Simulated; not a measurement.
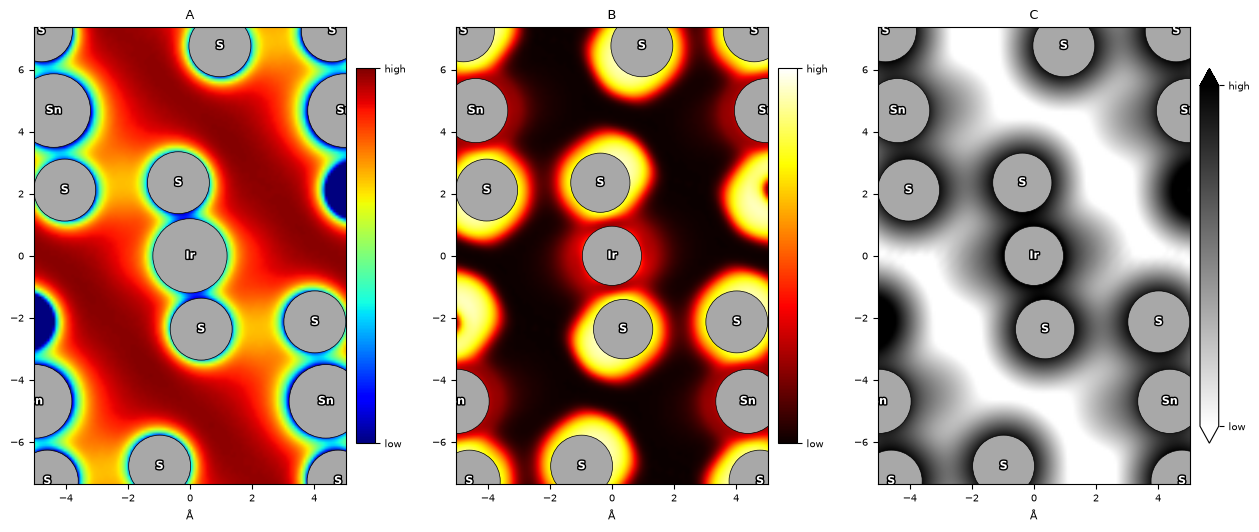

Sn8IrS18 (cell with a defect): 3 fields on the (11̄0) plane of the calculation cell, with unlabelled colour scales. Grey discs cover the atomic cores.

Spin-polarised.

Level of theory: DFT PBE, scalar-relativistic, plane waves, PAW.

The panels show electron localisation function, electrostatic potential energy of an electron and valence pseudo-density in some order. Assign them.

Panel A: electrostatic potential energy of an electron (low next to the atoms, rising into the space between them). Panel B: electron localisation function. Panel C: valence pseudo-density. From the grid: Ir–S (2.38 Å): ρ is about 0.66 e/Å³ halfway; the ELF peaks at about 0.85 in the valence shell of S, 0.8 Å from its nucleus, and is about 0.45 at the midpoint. Sn–S (2.58 Å): ρ is about 0.44 e/Å³ halfway; the ELF peaks at about 0.85 in the valence shell of S, 0.8 Å from its nucleus, and is about 0.55 at the midpoint.

The PBE relaxation behind this (27 atoms in its input) needed 4.8 min of wall time on 4 threads of virtual AMD Turin (Zen 5), with a peak memory of 2.5 GiB. The host was shared with other jobs. The program was a development build.
